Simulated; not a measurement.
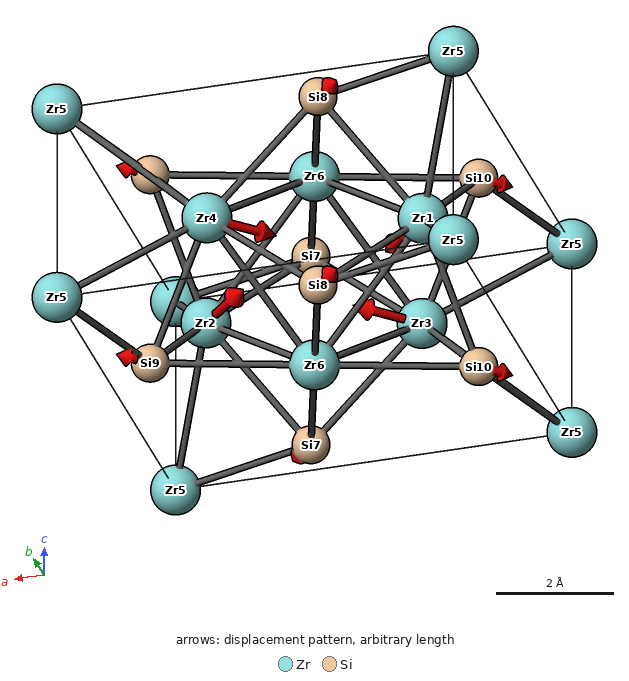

Normal modes of crystalline Zr3Si2, space group P4/mbm (No. 127), at the zone centre. The optical levels lie at 132, 147, 160, 161, 164 (×2), 171, 173 (×2), 183 (×2), 196, 202 (×2), 204, 294, 299 (×2), 305 (×2), 313, 314 (×2), 320, 321, 382, 404 cm⁻¹. One mode is drawn. Displacements are drawn as red arrows; their common scale and sign are arbitrary. The picture is a ball-and-stick view of the cell of the calculation, seen from a free direction.

Method: DFT r2SCAN, scalar-relativistic, plane waves, PAW. (plane-wave cutoff 500 eV; k-point mesh 6 × 6 × 10; occupations gaussian; smearing width 0.15 eV; no spin polarisation)

> Which of these frequencies is the drawn mode's?

The level at 161 cm⁻¹. This is the A₂g mode, optical level 4 of 20, counted from below, silent by symmetry (neither infrared- nor Raman-active). The Zr (2a) atoms stay at rest; atoms of one kind move against one another, with no net shift of any sublattice; the kinetic energy is shared as Zr 95 %, Si 5 %.

Timing: the r2SCAN phonon run behind this needed 11 min on 2 threads of virtual AMD Turin (Zen 5), with a peak memory of 2.4 GiB. Launch command: `dft run input.yaml --threads 2 --pin off --max-ram 5120MiB --backend cpu --events-out ev --progress --plain --runs-dir out`. The host was shared, so the time is rough. The program was a development build.
